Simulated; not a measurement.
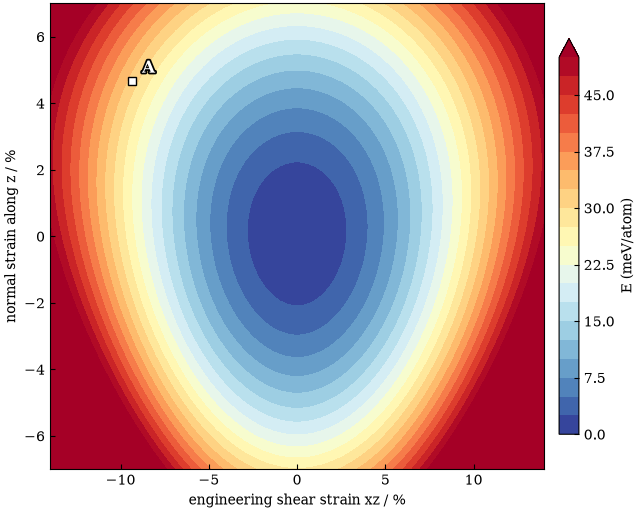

Te (R-3m, No. 166; 1 atom in the cell). The energy is mapped over two homogeneous strains (x along [1 0 0], y along [1 2 0], z along [0 0 1] of the conventional cell). Coordinates scanned: (1) engineering shear strain xz; (2) normal strain along z. Nothing is relaxed (symmetry fixes all fractional coordinates). The grid has 7 × 7 points; 28 points were computed and 21 follow by symmetry. Points are written as (first, second). Energies are in meV/atom, from the lowest grid point. The calculation used DFT PBEsol, scalar-relativistic, plane waves, PAW. Settings: cutoff 420 eV, k-mesh 15×15×15, gaussian smearing 0.15 eV, no spin polarisation.

The picture shows filled contours, one colour for all values above the top of the scale, the point A. Between grid points the surface is interpolated.

**Which way does the force act at A, and how strong is it?**

A, at (−9.3 %, 4.67 %), is not a stationary point. The computed force is 3.8 meV/atom for each 1 % towards larger values of engineering shear strain xz and 3.7 meV/atom for each 1 % towards smaller values of normal strain along z.

Timing: the run behind this took 22 min of wall time on one thread of Arm Neoverse N1. The command was `dft run input.yaml --threads 1 --pin off --max-ram 2048MiB --backend cpu --events-out ev --progress --plain --runs-dir out`. The host was shared, and the program was a development build.
